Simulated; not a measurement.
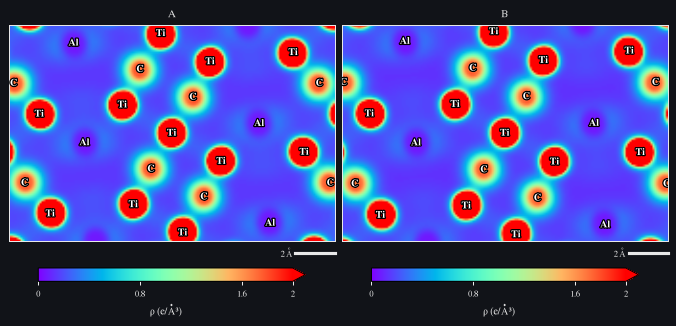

Ti₅Al₂C₃. The valence electron density of two cells that differ in size, on the (101̄) plane of each (indices in the axes of the calculation cell), at one length scale and on one colour scale; one has 11.6 and the other 12.3 Å³ an atom.

Space group R-3m; a structure from a database of computed crystals, not necessarily the ambient phase; computed without spin polarisation.

These are results of an electronic-structure code, DFT r2SCAN, scalar-relativistic, plane waves, PAW, not measurements.

Core electrons are frozen (PAW), and the valence fields are smoothed inside the atomic spheres.

The larger cell:

```yaml
crystal:
  lattice:
    - [3.00083, 0.00000, 0.00000]
    - [-1.50042, 0.86627, 15.77961]
    - [1.50042, -2.59880, 0.00000]
  atoms:
    - { symbol: Ti, position: [0.50000, 0.50000, 0.50000] }
    - { symbol: Ti, position: [0.78358, 0.35075, 0.78358] }
    - { symbol: Ti, position: [0.69081, 0.07242, 0.69081] }
    - { symbol: Ti, position: [0.30919, 0.92758, 0.30919] }
    - { symbol: Ti, position: [0.21642, 0.64925, 0.21642] }
    - { symbol: Al, position: [0.59628, 0.78884, 0.59628] }
    - { symbol: Al, position: [0.40372, 0.21116, 0.40372] }
    - { symbol: C, position: [0.86029, 0.58087, 0.86029] }
    - { symbol: C, position: [0.13971, 0.41913, 0.13971] }
    - { symbol: C, position: [0.00000, 0.00000, 0.00000] }
```

The smaller cell: a = 2.947 Å, b = 15.558 Å, c = 2.947 Å, α = 95.43°, β = 60.00°, γ = 95.43°.

**Which is the denser cell? Describe the effect of the change.**

Panel A is the smaller cell, by 5 % in volume. From the larger cell to the smaller, Ti–C goes from 2.04 to 2.02 Å; Ti–Al goes from 2.79 to 2.72 Å, and the density at its midpoint from 0.22 to 0.24 e/Å³; the pressure goes from 12 to 25 GPa.

Of two timed runs behind this (inputs of 10 atoms), the shorter took 6.8 min of wall time and the longer 7 min, on 2 threads of virtual AMD Turin (Zen 5). Launch command: `dft run input.yaml --threads 2 --pin off --max-ram 5120MiB --backend cpu --events-out ev --progress --plain --runs-dir out`. The hosts were shared with other jobs. The program was a development build.
